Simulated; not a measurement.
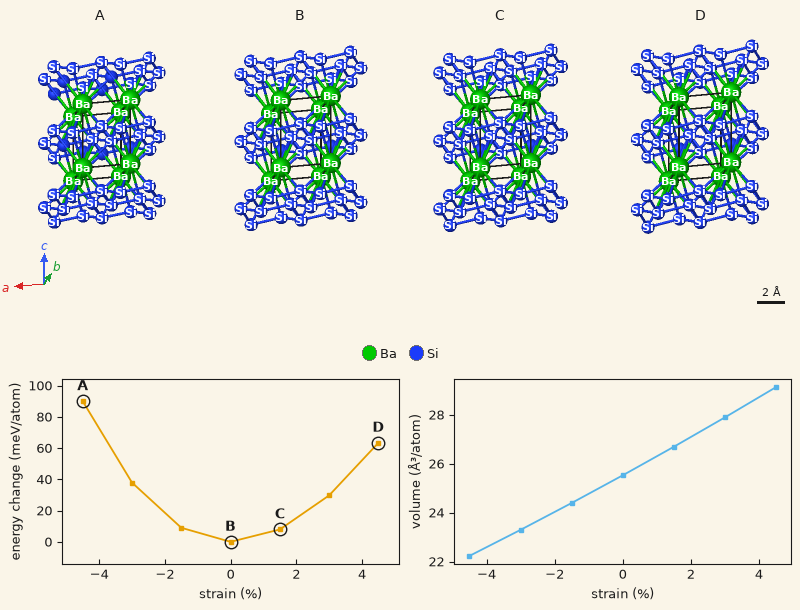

Members of a series of calculations on a crystal of BaSi2 (set up in P-3m1), marked on the first curve. The picture is a ball-and-stick view of the cell of the calculation, seen from a free direction.

All numbers below come from an electronic-structure code, DFT PBE, scalar-relativistic, plane waves, PAW. (plane-wave cutoff 420 eV; k-point mesh 12 × 12 × 8; occupations gaussian; smearing width 0.1 eV; no spin polarisation)

Question: Which kind of strain is it, and how does the structure respond?

Answer: Equal strain along all axes, cell held, atoms relaxed. A (strain −4.5 %): energy change 90.0 meV/atom, volume 22.23 Å³ per atom. B (strain 0.0 %): energy change 0.0 meV/atom, volume 25.52 Å³ per atom. C (strain 1.5 %): energy change 7.9 meV/atom, volume 26.69 Å³ per atom. D (strain 4.5 %): energy change 63.4 meV/atom, volume 29.13 Å³ per atom. The rest compares A with D. Cell: a = b 3.887 → 4.254 Å (+9.4 %), c 5.096 → 5.577 Å (+9.4 %). Volume +31.0 %. Near-neighbour distances before and after: Ba–Si 3.624 → 4.014 Å, Ba–Si 3.178 → 3.435 Å, Si–Si 2.322 → 2.574 Å.

Wall times with 3 atoms in the input, where recorded: PBE single point, 8.6 s; PBE relaxation (6 runs), 17 to 24 s each. They ran on one thread (processor not recorded). This isn't a like-for-like benchmark. The program was a development build.
